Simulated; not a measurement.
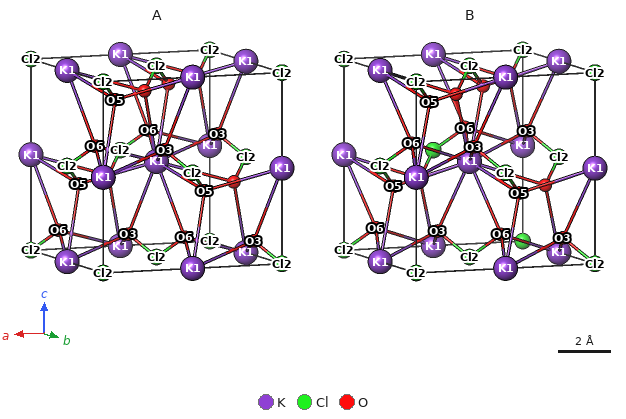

Two geometries of a crystal of KClO₄ (set up in F-43m), drawn at one scale. One is the start of a relaxation, the other its converged end. A ball-and-stick model of the conventional cell (4 times the calculation's cell), seen from a free direction. Lengths and directions refer to the drawn axes.

Method: DFT r2SCAN, scalar-relativistic, plane waves, PAW. Settings: plane-wave cutoff 500 eV; k-point mesh 6 × 6 × 6; occupations gaussian; smearing width 0.02 eV; no spin polarisation; atoms relaxed in a fixed cell; force threshold 0.01 eV/Å; at most 40 steps.

Question: Which of the two is the end point?

Answer: Structure A is the relaxed one. Case: the database's cell, atoms relaxed. The largest moves, 0.19 Å, are those of O atoms. K and Cl stay in place. The lattice vectors keep their values. Among the contacts that change: Cl–O 1.643 → 1.450 Å, K–O 3.092 → 3.130 Å. Bond angles that change, for instance: K–O–Cl 99.6° → 103.0°, K–O–K 117.3° → 115.1°. The space group stays F-43m (No. 216). Over 4 accepted moves (5 points after the start) the energy falls by 2.516 eV per cell of the calculation. Largest force component: 3 eV/Å at the start, 0.0009 eV/Å at the end. 1 step only repeated the SCF at the same geometry.

Time and hardware: the r2SCAN relaxation behind this (6 atoms in its input) took 67 s of wall time on one thread of Arm Neoverse V1, with a peak memory of 0.62 GiB. The command was `dft run input.yaml --threads 1 --pin off --max-ram 2560MiB --backend cpu --events-out ev --progress --plain --runs-dir out`. The host was shared with other jobs. The program was a development build.
